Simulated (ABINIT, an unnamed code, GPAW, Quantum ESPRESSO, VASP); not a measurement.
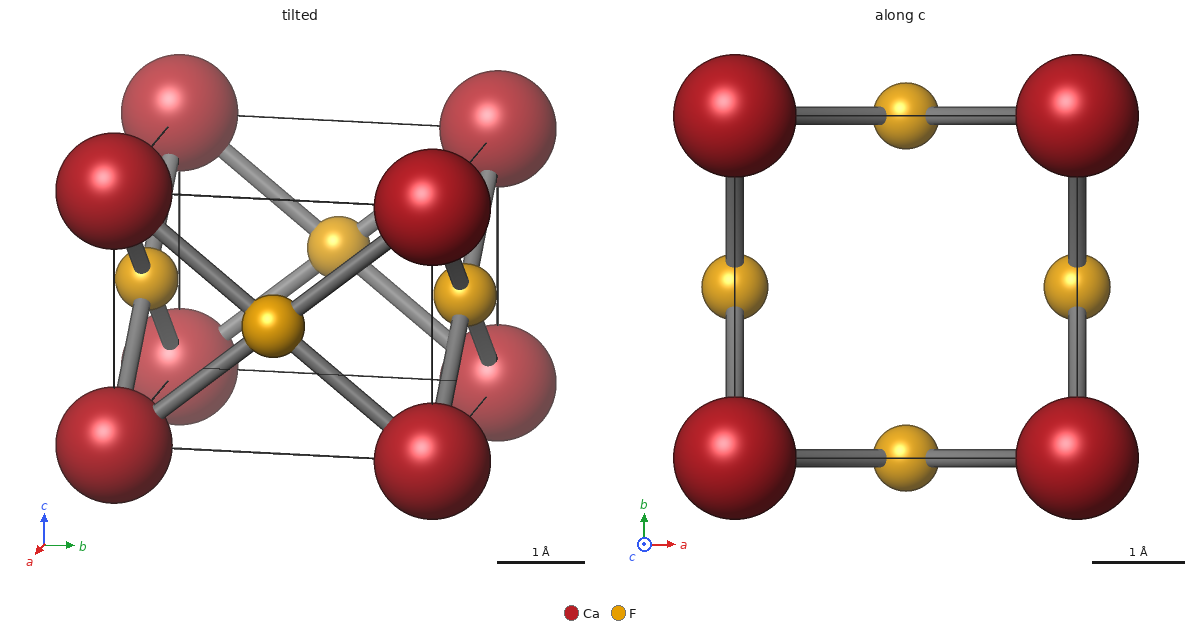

CaF₂, space group P4/mmm (No. 123), a = 3.750 Å, b = 3.750 Å, c = 3.023 Å, α = 90.00°, β = 90.00°, γ = 90.00° (14.17 Å³/atom). The crystal in a ball-and-stick representation, seen slightly off an axis and along the c axis. Thin lines show the conventional unit cell, with boundary atoms drawn in all their periodic places. The cell is a structure listed in the Materials Project. It needn't be the stable form of this composition.

The cell was scaled uniformly, at fixed shape and fractional positions, in five programs or potential sets. Alike in all runs: functional PBE; k mesh 7 × 7 × 9 on the run's cell of 3 atoms; occupations fermi-dirac, width 0.05 eV; no spin polarisation; no spin-orbit coupling.

Energies from unnamed-code LAPW (all-electron):

| volume (Å³/atom) | E − E(lowest point) (meV/atom) |
| --- | --- |
| 13.317 | 12.12 |
| 13.600 | 4.92 |
| 13.883 | 0.99 |
| 14.167 | 0.00 |
| 14.450 | 1.64 |
| 14.733 | 5.61 |
| 15.017 | 11.71 |

What equilibrium volume and bulk modulus do these points give?

V0 = 14.13 Å³/atom, B0 = 75.1 GPa and B0′ = 4.5. V0 lies 0.3 % below the volume of the cell as given.

The same fit in all programs:

| program | V0 (Å³/atom) | B0 (GPa) | B0′ |
| --- | --- | --- | --- |
| unnamed-code LAPW (all-electron) | 14.13 | 75.1 | 4.5 |
| ABINIT (JTH PAW PBE v2.0) | 14.13 | 74.9 | 4.5 |
| VASP (PBE potentials, release 64 Ca_sv, F) | 14.23 | 75.0 | 4.6 |
| Quantum ESPRESSO (SSSP 1.3 efficiency) | 14.12 | 75.3 | 4.5 |
| GPAW (PAW data 1.2.1) | ? | ? | ? |

Estimate the row of GPAW (PAW data 1.2.1).

V0 = 14.21 Å³/atom, B0 = 74.5 GPa and B0′ = 4.2. The other rows span 14.12 to 14.23 Å³/atom and 74.9 to 75.3 GPa.

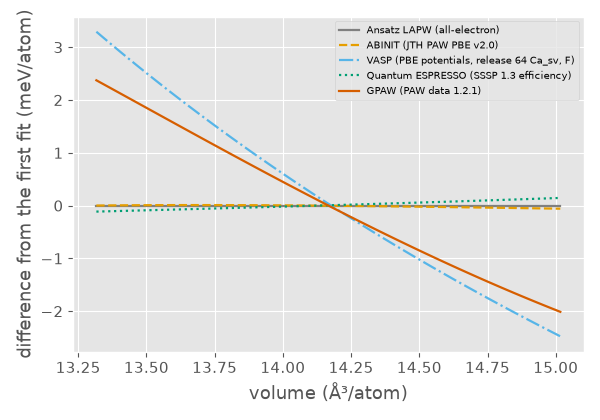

Each fitted curve, counted from its own minimum, less that of unnamed-code LAPW (all-electron). With one functional throughout, the spread comes from potentials, basis sets and numerical settings; B0′ is uncertain by a few tenths over so narrow a range.

Caveat: the cell was scaled at fixed shape and fractional positions, which overstates the stiffness of a crystal with free parameters, most of all of layers and chains.

How long it took:

- unnamed code: 47 s of wall time on 2 threads of an Arm Neoverse V1.
- ABINIT: on 1 thread of an Intel Xeon Platinum 8488C (Sapphire Rapids), started by `abinit run.abi > log 2>&1`.
- VASP: on 1 core of an Intel Xeon Platinum 8488C (Sapphire Rapids), started by `mpirun -np 1 vasp_std > vasp.out`.
- Quantum ESPRESSO: on 1 thread of an Arm Neoverse V1, started by `OMP_NUM_THREADS=1 pw.x -in pw.in > pw.out`.
- GPAW: on 1 thread of an Intel Xeon at 2.5 GHz (Skylake/Cascade Lake), started by `OMP_NUM_THREADS=1 python run.py`.

Each run was timed once on a shared host, so it is rough. Each covers the whole scan over volumes. The unnamed code was a development build. The version of Quantum ESPRESSO was 7.5.
